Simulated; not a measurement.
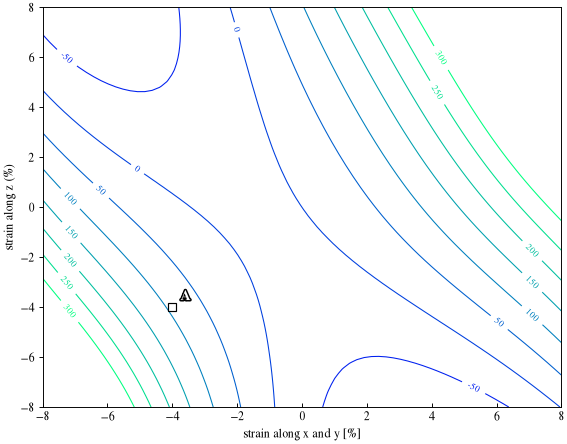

Ta (Fm-3m, No. 225; 1 atom in the cell). 
- The cell is strained homogeneously, by one strain along x and y and another along z, with fractional coordinates fixed (x, y and z along the cube axes).
- First axis: strain along x and y. Second axis: strain along z.
- The grid has 5 × 5 points.
- All energies are given in meV/atom relative to the unstrained cell.
- The reference cell is the one listed in the database, not relaxed at this level.
- Method: DFT PBEsol, scalar-relativistic, plane waves, PAW. Settings: cutoff 420 eV, k-mesh 20×20×20, gaussian smearing 0.15 eV, no spin polarisation.

In the figure: contour lines labelled in meV/atom (none above 300), the point A. Between grid points the surface is interpolated.

Which way does the force act at A, and how strong is it?

A, at strain along x and y = −4 %, strain along z = −4 %, is not a stationary point. The computed force is 47 meV/atom for each 1 % towards larger values of strain along x and y and 24 meV/atom for each 1 % towards larger values of strain along z.
